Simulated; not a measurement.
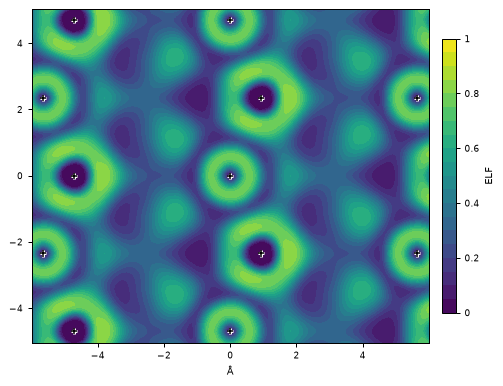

The ELF on a plane through atoms (crosses mark nuclei in the plane).

All numbers below come from DFT PBEsol, scalar-relativistic, plane waves, PAW.

Candidates:
A. Ti2Co, a = 6.73 Å, b = 6.73 Å, c = 6.73 Å, α = 90.00°, β = 90.00°, γ = 90.00°. Space group Fd-3m; computed pressure about 16 GPa in this cell; spin-polarised.
B. Ga3Ni2, a = 3.92 Å, b = 3.92 Å, c = 4.76 Å, α = 90.00°, β = 90.00°, γ = 120.00°. Space group P-3m1; changed on purpose from its base cell (volume × 0.94, shape and atoms relaxed); computed pressure about 10 GPa in this cell; computed without spin polarisation.
C. NbP, a = 3.32 Å, b = 3.32 Å, c = 11.29 Å, α = 90.00°, β = 90.00°, γ = 90.00°. Space group I4₁md; a cell that goes back to a database of computed crystals (as listed there, or changed since), not necessarily the ambient phase.

Q: Which system is this?

A: Candidate C: NbP on the (110) plane of the conventional cell, which holds Nb and P. Nb–P (2.52 Å): the ELF peaks at about 0.80 in the valence shell of P, 0.8 Å from its nucleus, and is about 0.40 at the midpoint.

Wall times: PBEsol single point (2 runs, 4 to 6 atoms), 27 to 57 s each on 1 to 2 threads; PBEsol fixed-volume relaxation (5 atoms), 2.6 min on one thread. They ran on various Arm Neoverse and Intel Xeon processors. The times give a sense of scale, and aren't a controlled comparison. The hosts were shared, and the program was a development build.
